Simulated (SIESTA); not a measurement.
## A series of single points on SnO₂

System: SnO₂ (I4₁/amd, 6 atoms in the cell).
Method: Kohn-Sham DFT of a periodic cell, PBEsol, PseudoDojo 0.4 standard, converted to PSML, no spin polarisation (SIESTA 5.4.2).

The 7 runs differ only in the geometry, by an even scaling of the cell at fixed fractional positions. The structure derives from a Materials Project entry.

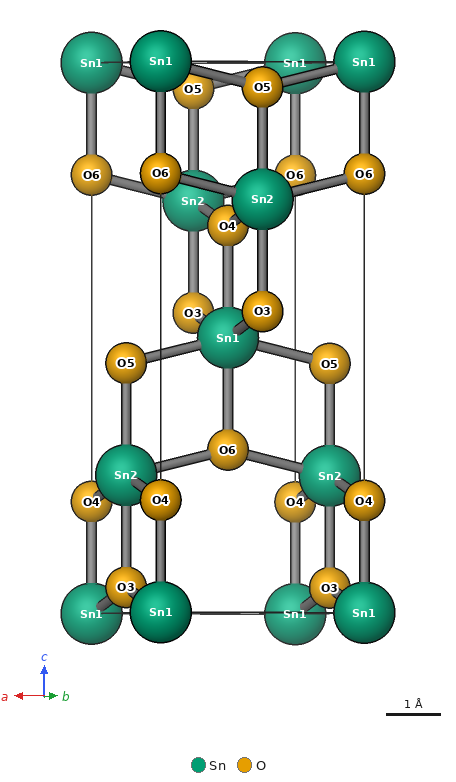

Figure 1. The structure of run 4 (ball-and-stick view of the cell 2 times as large as that of the calculation, set on its symmetry axes, seen at an oblique angle; atoms are numbered from 1 in the order of the input). An atom can appear more than once, as a periodic image.

## Input of run 4
```
SystemName                      SnO2
SystemLabel                     SnO2
NumberOfSpecies                 2
NumberOfAtoms                   6
%block ChemicalSpeciesLabel
  1  50 Sn
  2   8 O
%endblock ChemicalSpeciesLabel

LatticeConstant                 1.0 Ang
%block LatticeVectors
    -2.0000686112     2.0000686112     5.1236788559
     2.0000686112    -2.0000686112     5.1236788559
     2.0000686112     2.0000686112    -5.1236788559
%endblock LatticeVectors
AtomicCoordinatesFormat         Fractional
%block AtomicCoordinatesAndAtomicSpecies
     0.0000000000     0.0000000000     0.0000000000  1  Sn
     0.7500000000     0.2500000000     0.5000000000  1  Sn
     0.5465225900     0.0465225900     0.5000000000  2  O
     0.2034774100     0.2034774100     0.0000000000  2  O
     0.9534774100     0.4534774100     0.5000000000  2  O
     0.7965225900     0.7965225900     0.0000000000  2  O
%endblock AtomicCoordinatesAndAtomicSpecies

%block kgrid.MonkhorstPack
    7   0   0  0.0
    0   7   0  0.0
    0   0   7  0.0
%endblock kgrid.MonkhorstPack
XC.Functional                   GGA
XC.Authors                      PBEsol
PAO.BasisSize                   DZP
PAO.EnergyShift                 0.003 Ry
Mesh.Cutoff                     800 Ry
OccupationFunction              FD
ElectronicTemperature           0.05 eV
MaxSCFIterations                120
SCF.MustConverge                false
SCF.Mixer.Method                Pulay
SCF.Mixer.Weight                0.25
SCF.Mixer.History               8
SCF.DM.Tolerance                5.0e-05
SCF.H.Tolerance                 1.0e-03 eV
WriteForces                     true
Charge.Mulliken                 end
%block PAO.Basis
  Sn 4
  n=5 0 2
    6.406 0.000
  n=5 1 2
    8.599 0.000
  n=4 2 2
    3.767 0.000
  n=5 2 1
    8.599
%endblock PAO.Basis
```

Command:
```bash
siesta SnO2.fdf > SnO2.out 2>&1
```

Lattice vectors (Å) and fractional positions of run 4:
```
  -2.000069    2.000069    5.123679
   2.000069   -2.000069    5.123679
   2.000069    2.000069   -5.123679
Sn  0.000000  0.000000  0.000000
Sn  0.750000  0.250000  0.500000
O   0.546523  0.046523  0.500000
O   0.203477  0.203477  0.000000
O   0.953477  0.453477  0.500000
O   0.796523  0.796523 -0.000000
```

Run 2 differs from it as follows:
```diff
-    -2.0000686112     2.0000686112     5.1236788559
-     2.0000686112    -2.0000686112     5.1236788559
-     2.0000686112     2.0000686112    -5.1236788559
+    -1.9730373434     1.9730373434     5.0544314638
+     1.9730373434    -1.9730373434     5.0544314638
+     1.9730373434     1.9730373434    -5.0544314638
```

## Results, with one run withheld

| run | volume per atom (Å³) | free energy per atom, from the lowest run given (meV) | pressure (GPa) | gap on the mesh (eV) |
| --- | --- | --- | --- | --- |
| 1 | 12.844 | 81.26 | 20.98 | 2.01 |
| 2 | 13.118 | ? | ? | ? |
| 3 | 13.391 | 27.41 | 11.26 | 1.54 |
| 4 | 13.664 | 11.78 | 7.09 | 1.33 |
| 5 | 13.937 | 2.90 | 3.41 | 1.12 |
| 6 | 14.211 | 0.00 | 0.12 | 0.92 |
| 7 | 14.484 | 2.37 | −2.84 | 0.74 |

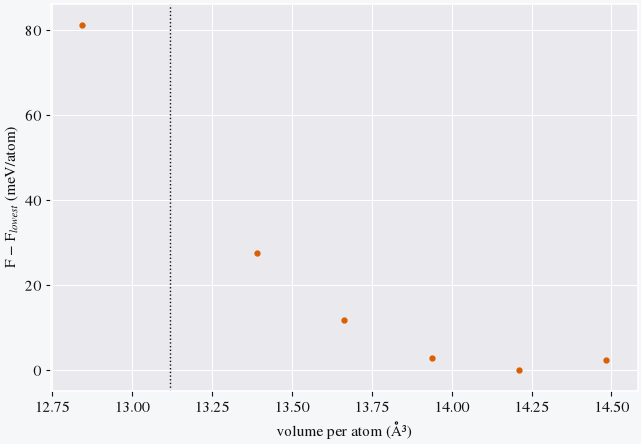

Figure 2. Free energy per atom of the runs given; the dotted line marks run 2.

What should run 2 give?

A cubic polynomial in V^(−2/3) (the Birch–Murnaghan form), fitted to the 6 runs given, misses them by at most 0.06 meV per atom. With x = V^(−2/3) − 0.17434 Å⁻², it reads F = 8.8178 + 4487.7 x + 5.6911e+05 x² + 4.1401e+05 x³ (meV per atom). At run 2 it gives 50.20 meV per atom, and the run itself gives 49.94. The slope of the fit gives a pressure −dF/dV of 15.70 GPa there, and the run prints 15.85 GPa. The two needn't agree exactly: the fit is approximate, and the printed stress carries an error of its own. The fit has its minimum at 14.219 Å³ per atom, where V d²F/dV² gives 164 GPa. Cell shape and fractional positions are held, so this is the stiffness under even scaling; the relaxed bulk modulus wasn't computed. The gap on the mesh goes, without turning, from 2.01 eV in run 1 to 0.74 eV in run 7; run 2 has 1.77 eV. These are gaps of this functional on this mesh, which can miss the band edges; they aren't the measured gap.

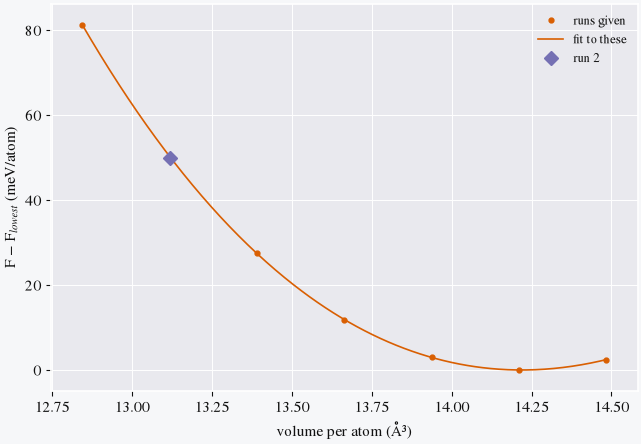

Figure 3. The fit and the withheld run.

## Some lines of the output (run 2)
```
[...]
outcell: Cell volume (Ang**3)        :     78.7051
stepf: Fermi-Dirac step function
siesta: Etot    =     -6063.252032
siesta: FreeEng =     -6063.252032
        iscf     Eharris(eV)        E_KS(eV)     FreeEng(eV)     dDmax    Ef(eV) dHmax(eV)
siesta: E_KS(eV) =            -6071.8193
siesta: E_KS - E_eggbox =     -6071.8193
siesta: Etot    =     -6071.819313
siesta: FreeEng =     -6071.819313
siesta:         Fermi =      -6.586482
siesta: Cell volume =         78.705107 Ang**3
    Orbital volume contribution        =           4.042863 eV
```

Notes: Points of doubt noted for this run: mulliken charges of long orbitals. With a small basis of atomic orbitals these values can differ much from converged plane-wave results.

Cost: 7 timed runs behind this (PBEsol single point; inputs of 6 atoms) took 91 s to 1.9 min of wall time each (median 96 s), on one thread of Intel Xeon 6975P-C (Granite Rapids). The hosts were shared, so the times are rough.
